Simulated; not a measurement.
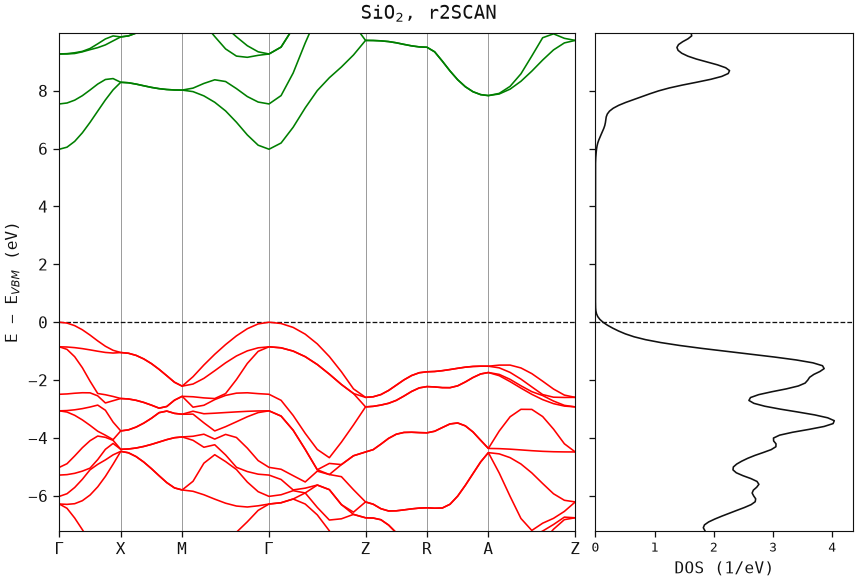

Band structure and density of states. Energies are counted from the top of the valence band. The path runs straight from each named point to the next. The DOS curve is built from the levels of the k mesh with Gaussians 0.55 eV wide, which also blur the band edges; ripples of that width can come from the mesh.

The input:

```yaml
crystal:
  lattice:
    - [4.233169, 0.0, 0.0]
    - [0.0, 4.233169, 0.0]
    - [0.0, 0.0, 2.693495]
  atoms:
    - { symbol: Si, position: [0.0, 0.0, 0.0] }
    - { symbol: Si, position: [0.5, 0.5, 0.5] }
    - { symbol: O, position: [0.806839, 0.193161, 0.5] }
    - { symbol: O, position: [0.306839, 0.306839, 0.0] }
    - { symbol: O, position: [0.193161, 0.806839, 0.5] }
    - { symbol: O, position: [0.693161, 0.693161, 0.0] }
kpoints:
  mp_grid: { grid: [6, 6, 10] }
  band_path:
    path:
      - [0.0, 0.0, 0.0]
      - [0.0, 0.5, 0.0]
      - [0.5, 0.5, 0.0]
      - [0.0, 0.0, 0.0]
      - [0.0, 0.0, 0.5]
      - [0.0, 0.5, 0.5]
      - [0.5, 0.5, 0.5]
      - [0.0, 0.0, 0.5]
    npoints: 8
scf:
  occupations: { method: fermi_dirac, width: 0.05 }
hamiltonian:
  xc: r2scan
  pseudopotentials: { kind: all_electron, lapw: { basis_error: 0.002 } }
output:
  forces: true
  stress: true
  eigenvalues: true
```

System: rutile-type SiO2, space group P4_2/mnm, 6 atoms in the cell.

Computed with an electronic-structure code: r2SCAN, all-electron LAPW, no spin polarisation, no spin-orbit coupling, 6×6×10 k mesh, Fermi-Dirac smearing of 0.05 eV.

Is there a gap? Give its size, its kind and where the band edges lie.

An insulator. The gap along this path is 5.98 eV and direct: both edges lie at Γ.

How much do the top valence band and the lowest conduction band disperse along the path?

The top valence band spans 2.6 eV and the lowest conduction band 3.8 eV.

What are the direct gaps at X, M and A?

The direct gaps are 9.34 eV at X, 10.23 eV at M and 9.35 eV at A.

LDA, GGA and most meta-GGA functionals understate gaps. The cell is at −10 GPa in this functional. The usual form of SiO2 is α-quartz.

Timing: the r2SCAN band structure behind this (6 atoms in its input) took 15 s of wall time on 4 threads of AMD EPYC 7R43 (Zen 3), with a peak memory of 0.69 GiB. Launch command: `dft run input.yaml --threads 4 --pin off --max-ram 12288MiB --backend cpu --events-out ev --progress --plain --runs-dir out`. The host was shared with other jobs. The program was a development build.
